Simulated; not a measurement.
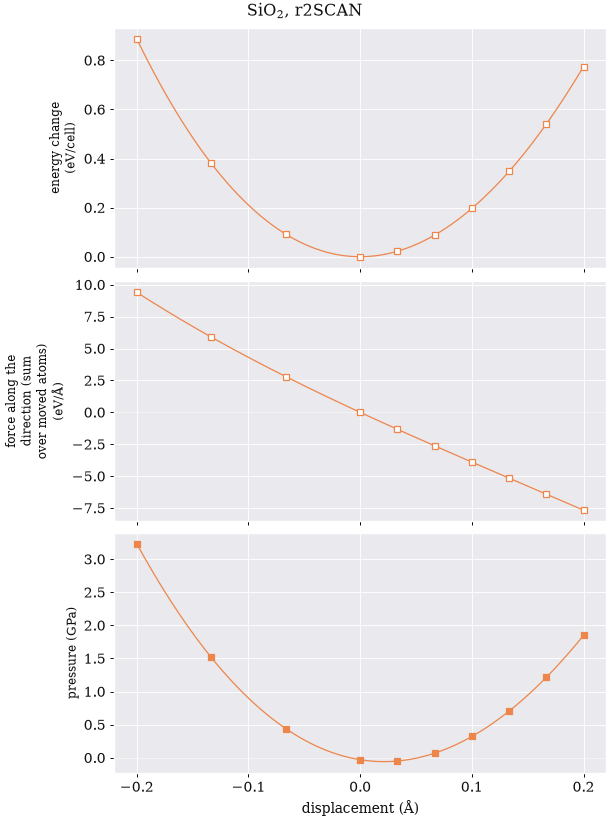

**Figure.** Energy change, force along the direction (sum over moved atoms) and pressure against displacement for SiO₂, space group P6_422 (No. 181).

The energy rises on both sides of the starting structure, which is therefore the lowest of these points. The energy change is 0.8873 eV/cell at displacement −0.2000 Å and 0.7748 eV/cell at 0.2000 Å; the lowest computed point is at displacement 0.0000 Å (0.0000 eV/cell). The force along the direction (sum over moved atoms) falls from 9.4 eV/Å at displacement −0.2000 Å to −7.7 eV/Å at 0.2000 Å, and changes sign near 0.000 Å. The pressure goes from 3.232 GPa at displacement −0.2000 Å to 1.849 GPa at 0.2000 Å, not monotonically, with a low of −0.050 GPa at 0.0333 Å. The harmonic force constant k (E = k x²/2 near the start) is 40.4 eV/Å².

Computed with an electronic-structure code: one atom of a crystal moved along a line, all else fixed, by plane-wave density functional theory with PAW datasets, free energies less that of the undisturbed cell, pressure positive in compression; scalar-relativistic. Level: r2SCAN, no spin polarisation.

- wave cutoff: 500 eV
- k mesh: 6×6×4
- occupations: Gaussian
- smearing width: 0.05 eV
- k shift: (0, 0, 0) (mesh steps)
- start: relaxed
- moved atom: 4
- direction: (0.7071, −0.7071, 0) (Cartesian unit vector)

Structure:
```xyz
9
Lattice="5.0597 0.0000 0.0000 -2.5298 4.3818 0.0000 0.0000 0.0000 5.5411" Properties=species:S:1:pos:R:3 pbc="T T T"
Si   -1.2649    2.1909    1.8470
Si    1.2649    2.1909    3.6941
Si    2.5298    0.0000    0.0000
O     0.9493    3.4693    4.6176
O     2.5298    2.5568    2.7705
O     3.4792    0.9125    0.9235
O     1.5805    0.9125    4.6176
O     0.0000    1.8250    2.7705
O    -0.9493    3.4693    0.9235
```

Run times: 10 of the runs behind this (r2SCAN single point; inputs of 9 atoms) took 4.7 to 37 s of wall time each (median 27 s), on 2 threads of Arm Neoverse V2 or Intel Xeon 6975P-C (Granite Rapids). Launch command: `dft run input.yaml --threads 2 --pin off --max-ram 5120MiB --backend cpu --events-out ev --progress --plain --runs-dir out`. The hosts were shared, and the program was a development build.
